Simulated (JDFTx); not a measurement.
## A series of single points on NbRu

System: NbRu (P4/mmm, 2 atoms in the cell).
Method: Kohn-Sham DFT of a periodic cell, PBE, PseudoDojo-SR-PBE-0.5-standard, no spin polarisation (JDFTx 1.7.0 (patched build)).

The 7 runs differ only in the geometry, by an even scaling of the cell at fixed fractional positions. The structure derives from an entry of the Crystallography Open Database.

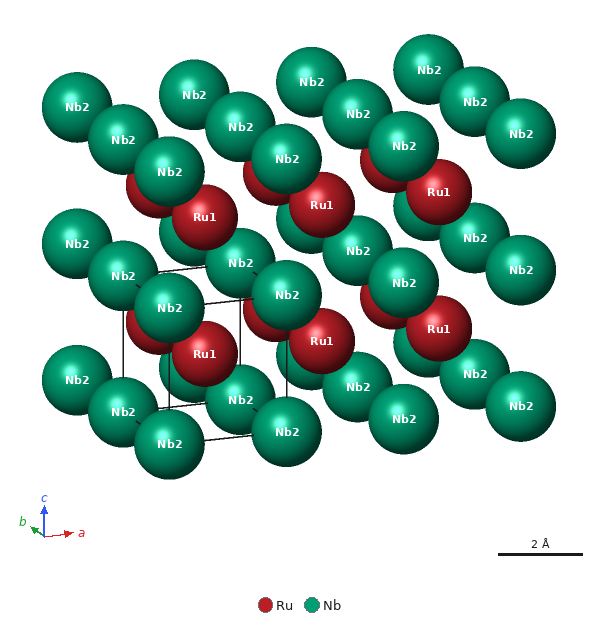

Figure 1. The structure of run 4 (spheres-only view of the cell of the calculation, repeated 3 × 2 × 2, seen slightly off an axis; atoms are numbered from 1 in the order of the input).

### Input of run 4
```
lattice \
    5.6691783739     0.0000000000     0.0000000000 \
    0.0000000000     5.6691783739     0.0000000000 \
    0.0000000000     0.0000000000     6.3872743012
coords-type Lattice
ion Ru     0.5000000000     0.5000000000     0.5000000000 1
ion Nb     0.0000000000     0.0000000000     0.0000000000 1

ion-species pseudo/Ru.upf
ion-species pseudo/Nb.upf
elec-cutoff 42 336
elec-ex-corr gga-PBE
kpoint-folding 9 9 8
elec-smearing Fermi 0.0018374661
elec-n-bands 21
electronic-SCF nIterations 100 energyDiffThreshold 1e-09
electronic-minimize nIterations 30 energyDiffThreshold 1e-7
forces-output-coords Cartesian

dump-name run.$VAR
dump End Ecomponents EigStats BandEigs Kpoints Forces Stress
```

Command:
```bash
jdftx -c 1 -i NbRu.in -o NbRu.out
```

Run 5 differs from it as follows:
```diff
-    5.6691783739     0.0000000000     0.0000000000 \
-    0.0000000000     5.6691783739     0.0000000000 \
-    0.0000000000     0.0000000000     6.3872743012
+    5.7067236957     0.0000000000     0.0000000000 \
+    0.0000000000     5.7067236957     0.0000000000 \
+    0.0000000000     0.0000000000     6.4295753638
```

### Results, with one run withheld

| run | volume per atom (Å³) | free energy per atom, from the lowest run given (meV) | pressure (GPa) |
| --- | --- | --- | --- |
| 1 | 14.297 | 162.51 | 33.53 |
| 2 | 14.602 | 105.94 | 26.11 |
| 3 | 14.906 | 62.75 | 19.42 |
| 4 | 15.210 | 31.66 | 13.36 |
| 5 | 15.514 | ? | ? |
| 6 | 15.818 | 1.27 | 2.92 |
| 7 | 16.123 | 0.00 | −1.58 |

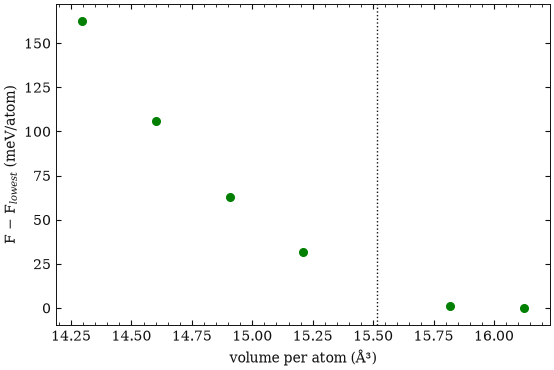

Figure 2. Free energy per atom of the runs given; the dotted line marks run 5.

What should run 5 give?

A cubic polynomial in V^(−2/3) (the Birch–Murnaghan form), fitted to the 6 runs given, misses them by at most 0.04 meV per atom. With x = V^(−2/3) − 0.16342 Å⁻², it reads F = 38.097 + 12846 x + 1.0684e+06 x² + 84021 x³ (meV per atom). At run 5 it gives 11.50 meV per atom, and the run itself gives 11.51. The slope of the fit gives a pressure −dF/dV of 7.93 GPa there, and the run prints 7.88 GPa. The two needn't agree exactly: the fit is approximate, and the printed stress carries an error of its own. The fit has its minimum at 16.013 Å³ per atom, where V d²F/dV² gives 235 GPa. Cell shape and fractional positions are held, so this is the stiffness under even scaling; the relaxed bulk modulus wasn't computed.

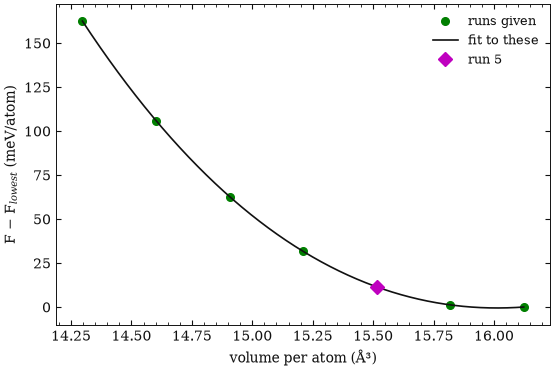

Figure 3. The fit and the withheld run.

### Some lines of the output (run 5)
```
[...]
unit cell volume = 209.39
     Etot =     -152.7190527407264824
        F =     -152.7200016371695313
	HOMO-LUMO gap: +0.000486
	Optical gap  : +0.001609 at state 42 ( [ +0.111111 +0.444444 +0.250000 ] spin 0 )
```

Run times: 7 timed runs behind this (PBE equation of state; inputs of 2 atoms) took 3.1 to 3.6 min of wall time each (median 3.2 min), on one thread of Arm Neoverse V1. The hosts were shared with other jobs, which can slow a run.
